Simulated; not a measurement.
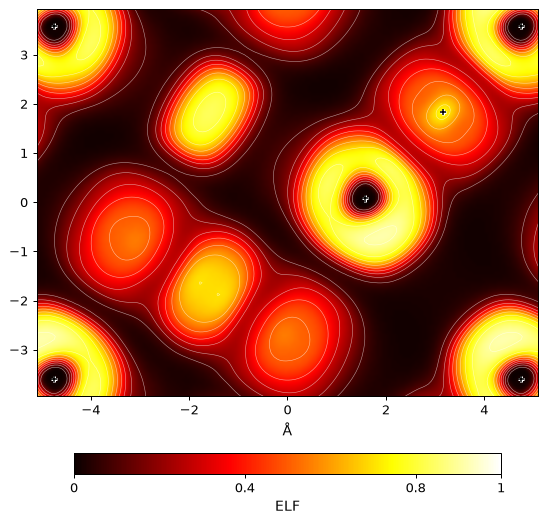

The electron localisation function on a plane through atoms (crosses mark nuclei in the plane).

These are results of DFT PBE, plane waves, PAW, not measurements.

Candidates:
A. Bi₂Te₃, a = 7.68 Å, b = 4.46 Å, c = 10.27 Å, α = 90.00°, β = 102.79°, γ = 90.00°. Space group C2/m.
B. HgS, a = 4.14 Å, b = 4.14 Å, c = 9.50 Å, α = 90.00°, β = 90.00°, γ = 120.00°. Space group P3₂21.
C. As₂Pt, a = 6.06 Å, b = 6.06 Å, c = 6.06 Å, α = 90.00°, β = 90.00°, γ = 90.00°. Space group Pa-3.

**Which candidate gave the map?**

Candidate B: HgS on the (110) plane of the conventional cell, which holds Hg and S. Hg–S (2.37 Å): the ELF peaks at about 0.85 in the valence shell of S, 0.8 Å from its nucleus, and is about 0.40 at the midpoint.

Time and hardware: 3 timed runs behind this (inputs of 5 to 12 atoms) took 47 s to 9.9 min of wall time each, on one thread of Arm Neoverse V1 or Arm Neoverse V2. The hosts were shared, and the program was a development build.
